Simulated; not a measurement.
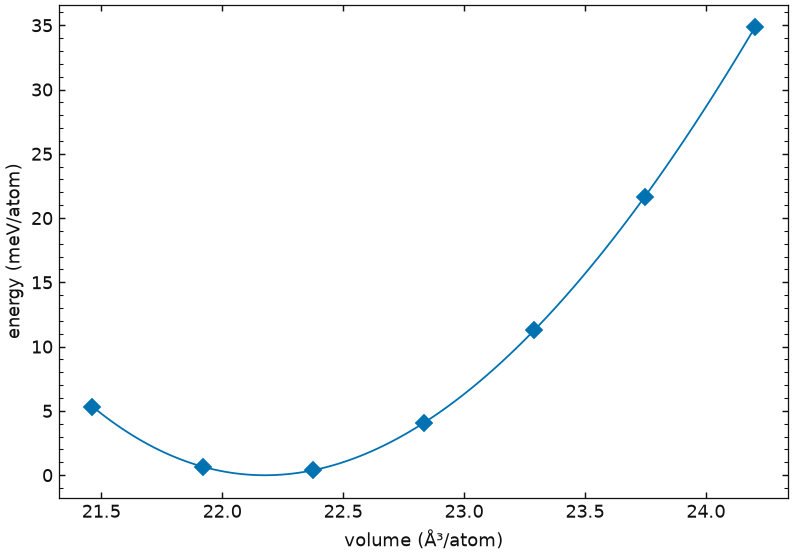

The plot gives the computed energy against volume for Ge, space group P6_3/mmc (No. 194).

Structure:
```
CELL_PARAMETERS angstrom
3.99759 0.00000 0.00000
-1.99879 3.46201 0.00000
0.00000 0.00000 6.59938
ATOMIC_POSITIONS crystal
Ge 0.33333 0.66667 0.93710
Ge 0.66667 0.33333 0.43710
Ge 0.33333 0.66667 0.56290
Ge 0.66667 0.33333 0.06290
```

How it was computed, with an electronic-structure code: plane-wave DFT, no spin polarisation; energies at scaled volumes of the given cell, shape and fractions fixed, counted from the fit's minimum, third-order Birch-Murnaghan fit. Level: LDA.

- k mesh: 8×8×4
- occupations: Fermi–Dirac
- smearing width: 0.05 eV
- potentials: built-in PAW
- wave cutoff: 420 eV
- density cutoff: 1680 eV

From this curve and the settings, what does the calculation give for the pressure at the same points?

The pressure falls from 2.51 GPa at volume 21.46 Å³/atom to −5.09 GPa at 24.20 Å³/atom, and changes sign near 22.18 Å³/atom.

| volume (Å³/atom) | pressure (GPa) |
| --- | --- |
| 21.46 | 2.51 |
| 21.92 | 0.83 |
| 22.38 | −0.62 |
| 22.83 | −1.92 |
| 23.29 | −3.11 |
| 23.75 | −4.16 |
| 24.20 | −5.09 |

Note: the atomic fractions, and in a volume scan the shape, are frozen while scaling, which makes layered, chain and framework solids too stiff.

The LDA equation of state behind this (4 atoms in its input) took 20 s of wall time on 2 threads of Arm Neoverse V1. The host was shared, so the time is rough. The program was a development build.
